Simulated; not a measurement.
## Two runs on SiO2

System: SiO2 (C222, 9 atoms in the cell).
Method of run A: DFT PBE, scalar-relativistic, plane waves, PAW, no spin polarisation.

The structure derives from an entry of the Crystallography Open Database. Text and figures count atoms from 1; the logs count them from 0 in places.

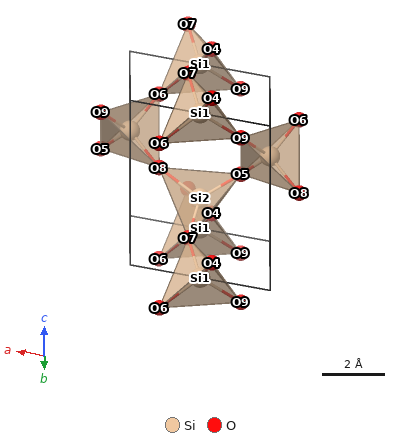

Figure 1. The input geometry (polyhedral view of the cell of the calculation, seen at an oblique angle; polyhedra are completed across the faces of the cell; atoms are numbered from 1 in the order of the input). An atom can appear more than once, as a periodic image.

**Input, run A**
```yaml
crystal:
  lattice:
    - [5.2580429385, 0.0, 0.0]
    - [-2.6290214692, 4.4209696688, 0.0]
    - [0.0, 0.0, 5.5846859316]
  atoms:
    - { symbol: Si, position: [0.5, 0.0, 0.0] }
    - { symbol: Si, position: [0.5, 0.5, 0.3333333333] }
    - { symbol: Si, position: [0.0, 0.5, 0.6666666667] }
    - { symbol: O, position: [0.4159266473, 0.2079633236, 0.1666666667] }
    - { symbol: O, position: [0.2079633236, 0.4159266473, 0.5] }
    - { symbol: O, position: [0.7920366764, 0.2079633236, 0.8333333333] }
    - { symbol: O, position: [0.5840733527, 0.7920366764, 0.1666666667] }
    - { symbol: O, position: [0.7920366764, 0.5840733527, 0.5] }
    - { symbol: O, position: [0.2079633236, 0.7920366764, 0.8333333333] }
basis:
  ecutwfc: 420
kpoints:
  mp_grid: { grid: [6, 6, 4] }
hamiltonian:
  xc: pbe
scf:
  occupations: { method: gaussian, width: 0.05 }
output:
  forces: true
  stress: true
  eigenvalues: true
```

Command:
```bash
dft run input.yaml --threads 2 --pin off --max-ram 5120MiB --backend cpu --events-out ev --progress --plain --runs-dir out
```

Hardware: 2 threads of Arm Neoverse V1, 24 GiB of memory available, shared host.

**Output, shortened to warnings, some set-up lines, iterations and results (run A)**
```
Basis set: ecut = 420 eV, 2545 PW (Γ), exchange–correlation on 72×72×80 points (8 copies of the dense FFT grid, shifted against one another)
Symmetry: 4 space group operations
k-points: 39 of 144 (time reversal used)
Initial density: superposition of atomic densities (neutral atoms: chi_scale 0, normalization atom), corrected by the library's trained network
[...]
SCF iter   1: F=—  HF=-5322.091722 eV  |F-HF|=—  |Δ(HF+E_count)|=         —  Δρ=1.86e-3  dr2=2.96e-3  ethr=1.77e-3  ⟨swp⟩=6.3  Hψ=6931  notcnv=0  defer=35
SCF iter   2: F=—  HF=-5322.093295 eV  |F-HF|=—  |Δ(HF+E_count)|=   1.57e-3  Δρ=5.95e-4  dr2=2.10e-4  ethr=6.16e-6  ⟨swp⟩=2.0  Hψ=2355  notcnv=0  defer=58
SCF iter   3: F=—  HF=-5322.093680 eV  |F-HF|=—  |Δ(HF+E_count)|=   3.85e-4  Δρ=2.63e-4  dr2=5.82e-5  ethr=4.37e-7  ⟨swp⟩=2.9  Hψ=2243  notcnv=0  defer=22
SCF iter   4: F=—  HF=-5322.093730 eV  |F-HF|=—  |Δ(HF+E_count)|=   4.98e-5  Δρ=4.45e-5  dr2=2.91e-6  ethr=1.21e-7  ⟨swp⟩=2.0  Hψ=1913  notcnv=0  defer=22
SCF iter   5: F=—  HF=-5322.093732 eV  |F-HF|=—  |Δ(HF+E_count)|=   2.63e-6  Δρ=1.64e-5  dr2=3.51e-7  ethr=6.07e-9  ⟨swp⟩=2.6  Hψ=2185  notcnv=0  defer=22
SCF iter   6: F=—  HF=-5322.093733 eV  |F-HF|=—  |Δ(HF+E_count)|=   2.46e-7  Δρ=1.31e-5  dr2=1.65e-7  ethr=2.08e-10  ⟨swp⟩=10.2  Hψ=6428  notcnv=0
SCF iter   7: F=-5322.093733 eV  HF=-5322.093733 eV  |F-HF|=5.48e-9  |Δ(HF+E_count)|=   1.93e-8  Δρ=2.14e-6  dr2=4.61e-9  ethr=2.08e-10  ⟨swp⟩=4.9  Hψ=4390  notcnv=0
SCF 1 converged in 7 iterations: F = -5322.093733 eV  dr2 = 4.61e-9
SCF converged after 7 iterations
Free energy (F): -5322.093733 eV
Harris-Foulkes:  -5322.093733 eV  (|F-HF|=5.48e-9)
Internal energy: -5322.093733 eV  (E = F + TS)
E sigma→0 (E₀):  -5322.093733 eV
Fermi energy:    4.079711 eV
--- Per-component energies (eV) ---
  E_band       = -258.512467
  E_kinetic    = 1198.817115
  E_local      = -3214.216395  (includes V_loc(G=0)·N_el)
  E_nonlocal   = 357.739671
  E_hartree    = 1167.635052
  E_xc         = -609.884287
  E_vxc        = -707.538908  (∫ρ·V_xc dr)
  E_paw        = -2492.632383  (= ΣΔE_a)
  E_vpaw       = -228.599791  (= ΣTr[D̂ρ^β])
  E_aug_tail   = 0.015445  (compensation charges beyond the density's cutoff)
  E_ewald      = -1729.567950
  E_smearing   = -0.000000  (= −TS)
  E_closure    = -0.000000  (closes the sum)
  Σ components = -5322.093733   (vs F -5322.093733, Δ=0.00e0)
--- Forces (eV/Å), atoms counted from 1 ---
  atom   1  Si     0.00000000     0.00000000     0.00000000
  atom   2  Si     0.00000000    -0.00000000     0.80075828
  atom   3  Si     0.00000000     0.00000000    -0.80075828
  atom   4  O      0.34735046    -0.25829152    -0.24267254
  atom   5  O      0.00000000     0.31698881    -0.00000000
  atom   6  O     -0.34735046    -0.25829152     0.24267254
  atom   7  O     -0.34735046     0.25829152    -0.24267254
  atom   8  O     -0.00000000    -0.31698881     0.00000000
  atom   9  O      0.34735046     0.25829152     0.24267254
  max |Σ_I F_I| component: 1.11e-16 eV/Å
--- Stress (GPa, compression-positive) ---
       -8.224865       0.000000       0.000000
        0.000000      -2.068045       0.000000
        0.000000       0.000000      -4.016761
  P = ⅓ Tr σ = -4.7699 GPa (-47.699 kbar)
```

Run B used a changed input.

**The two runs side by side**

```csv
quantity,run A,run B
outcome,converged,converged
free energy per atom (eV),−591.3437,−591.4595
gap on the mesh (eV),5.30,5.30
pressure (GPa),−4.77,−6.21
largest force (eV/Å),0.801,0.802
SCF iterations,7,7
irreducible k-points,39,39
plane waves at Γ,2545,2545
wall time (shared host),8 s,8.3 s
```

What was changed in the input?

The change (lines with − go, lines with + come):
```diff
+  dispersion: d3bjatm
```

The total energies belong to different models, so their difference says nothing on which is more stable or more accurate. The pressure goes from −4.77 to −6.21 GPa. The dispersion correction adds attraction between all atoms, which pulls the cell inwards and lowers the pressure. The number of SCF iterations is the same.

**Output, shortened to warnings, some set-up lines, iterations and results (run B)**
```
Basis set: ecut = 420 eV, 2545 PW (Γ), exchange–correlation on 72×72×80 points (8 copies of the dense FFT grid, shifted against one another)
Symmetry: 4 space group operations
k-points: 39 of 144 (time reversal used)
Initial density: superposition of atomic densities (neutral atoms: chi_scale 0, normalization atom), corrected by the library's trained network
[...]
SCF iter   1: F=—  HF=-5323.133922 eV  |F-HF|=—  |Δ(HF+E_count)|=         —  Δρ=1.86e-3  dr2=2.96e-3  ethr=1.77e-3  ⟨swp⟩=6.3  Hψ=6931  notcnv=0  defer=35
SCF iter   2: F=—  HF=-5323.135495 eV  |F-HF|=—  |Δ(HF+E_count)|=   1.57e-3  Δρ=5.95e-4  dr2=2.10e-4  ethr=6.16e-6  ⟨swp⟩=2.0  Hψ=2355  notcnv=0  defer=58
SCF iter   3: F=—  HF=-5323.135880 eV  |F-HF|=—  |Δ(HF+E_count)|=   3.85e-4  Δρ=2.63e-4  dr2=5.82e-5  ethr=4.37e-7  ⟨swp⟩=2.9  Hψ=2243  notcnv=0  defer=22
SCF iter   4: F=—  HF=-5323.135930 eV  |F-HF|=—  |Δ(HF+E_count)|=   4.98e-5  Δρ=4.45e-5  dr2=2.91e-6  ethr=1.21e-7  ⟨swp⟩=2.0  Hψ=1913  notcnv=0  defer=22
SCF iter   5: F=—  HF=-5323.135933 eV  |F-HF|=—  |Δ(HF+E_count)|=   2.63e-6  Δρ=1.64e-5  dr2=3.51e-7  ethr=6.07e-9  ⟨swp⟩=2.6  Hψ=2185  notcnv=0  defer=22
SCF iter   6: F=—  HF=-5323.135933 eV  |F-HF|=—  |Δ(HF+E_count)|=   2.46e-7  Δρ=1.31e-5  dr2=1.65e-7  ethr=2.08e-10  ⟨swp⟩=10.2  Hψ=6428  notcnv=0
SCF iter   7: F=-5323.135933 eV  HF=-5323.135933 eV  |F-HF|=5.48e-9  |Δ(HF+E_count)|=   1.93e-8  Δρ=2.14e-6  dr2=4.61e-9  ethr=2.08e-10  ⟨swp⟩=4.9  Hψ=4390  notcnv=0
SCF 1 converged in 7 iterations: F = -5323.135933 eV  dr2 = 4.61e-9
SCF converged after 7 iterations
Free energy (F): -5323.135933 eV
Harris-Foulkes:  -5323.135933 eV  (|F-HF|=5.48e-9)
Internal energy: -5323.135933 eV  (E = F + TS)
E sigma→0 (E₀):  -5323.135933 eV
Fermi energy:    4.079711 eV
--- Per-component energies (eV) ---
  E_band       = -258.512467
  E_kinetic    = 1198.817115
  E_local      = -3214.216395  (includes V_loc(G=0)·N_el)
  E_nonlocal   = 357.739671
  E_hartree    = 1167.635052
  E_xc         = -609.884287
  E_vxc        = -707.538908  (∫ρ·V_xc dr)
  E_paw        = -2492.632383  (= ΣΔE_a)
  E_vpaw       = -228.599791  (= ΣTr[D̂ρ^β])
  E_aug_tail   = 0.015445  (compensation charges beyond the density's cutoff)
  E_ewald      = -1729.567950
  E_disp       = -1.042200  (pairwise vdW)
  E_smearing   = -0.000000  (= −TS)
  E_closure    = -0.000000  (closes the sum)
  Σ components = -5323.135933   (vs F -5323.135933, Δ=0.00e0)
--- Forces (eV/Å), atoms counted from 1 ---
  atom   1  Si     0.00000000     0.00000000     0.00000000
  atom   2  Si     0.00000000    -0.00000000     0.80181035
  atom   3  Si     0.00000000     0.00000000    -0.80181035
  atom   4  O      0.34431464    -0.26054687    -0.24265099
  atom   5  O      0.00000000     0.31327418     0.00000000
  atom   6  O     -0.34431464    -0.26054687     0.24265099
  atom   7  O     -0.34431464     0.26054687    -0.24265099
  atom   8  O     -0.00000000    -0.31327418     0.00000000
  atom   9  O      0.34431464     0.26054687     0.24265099
  max |Σ_I F_I| component: 8.33e-17 eV/Å
--- Stress (GPa, compression-positive) ---
       -9.653295       0.000000       0.000000
        0.000000      -3.506322      -0.000000
        0.000000      -0.000000      -5.472738
  P = ⅓ Tr σ = -6.2108 GPa (-62.108 kbar)
```
